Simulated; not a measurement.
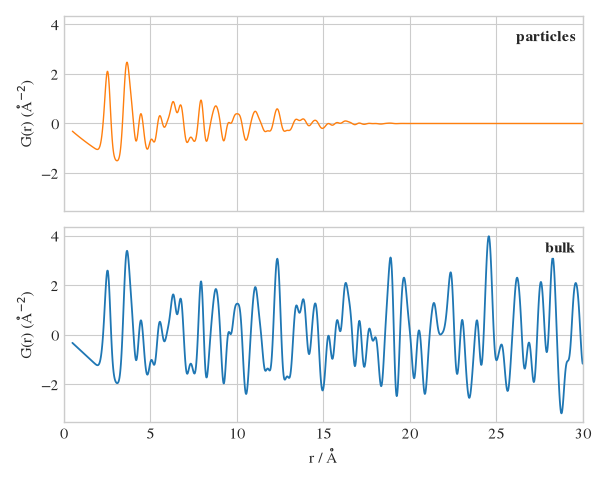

Simulated X-ray pair distribution function, G(r) = R(r)/r − 4πρ₀r, summed over the atomic distances of the structure with each pair weighted by the product of the atomic numbers (X-ray weights at Q = 0); every distance is a Gaussian of σ = 0.15 Å, for spherical particles of CuSe2 with the bulk structure: the bulk G(r) is multiplied by the envelope of a sphere of diameter D, 1 − 3r/2D + r³/2D³, with no surface relaxation. The number density is 0.0515 atoms per Å³. Basis of the simulation: the input geometry of an electronic-structure calculation (not necessarily at equilibrium).

Estimate the particle diameter.

About 20 Å (2.0 nm): the signal is half of the bulk amplitude at r ≈ 6.9 Å and vanishes at r = D, fading from view somewhat earlier.

Roughly how many atoms does one particle hold?

About 220 (number density 0.0515 Å⁻³ times πD³/6).

Cost: the run behind this (6 atoms in its input) took 21 s of wall time on 2 threads of Intel Xeon Platinum 8488C (Sapphire Rapids), with a peak memory of 0.82 GiB. The host was shared, so the time is rough. The program was a development build.
